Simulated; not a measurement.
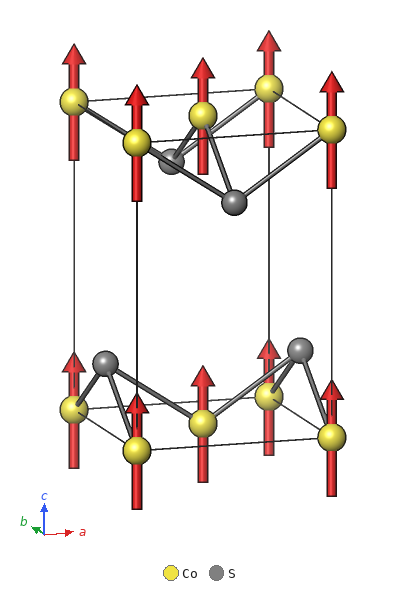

The figure gives a ball-and-stick picture of the atoms, viewed slightly off an axis. One simulation cell is framed, with atoms on its boundary repeated. Arrows are the site magnetic moments above 0.25 μB (those induced on non-metal atoms are left out); longer means larger, and red and blue are up and down (without spin-orbit coupling the axis itself is arbitrary).

This is the state reached for CoS. Results below were computed with an electronic-structure code, DFT PBE, scalar-relativistic, plane waves, PAW; the settings were a kinetic-energy cutoff of 420 eV, k-grid 12×12×10, Gaussian smearing of 0.1 eV, collinear spins.

### What is the magnetic arrangement?

Ferromagnetic (within this cell). Site moments: 2 Co +0.4 μB. The net spin moment of the whole cell is 0.9 μB.

The structure comes from a structure listed in the Materials Project. This is the structure after a relaxation with DFT PBE, scalar-relativistic, plane waves, PAW.

Timing: the PBE cell relaxation behind this (4 atoms in its input) took 14 min of wall time on one thread of Arm Neoverse V1, with a peak memory of 0.73 GiB. The host was shared, so the time is rough. The program was a development build.
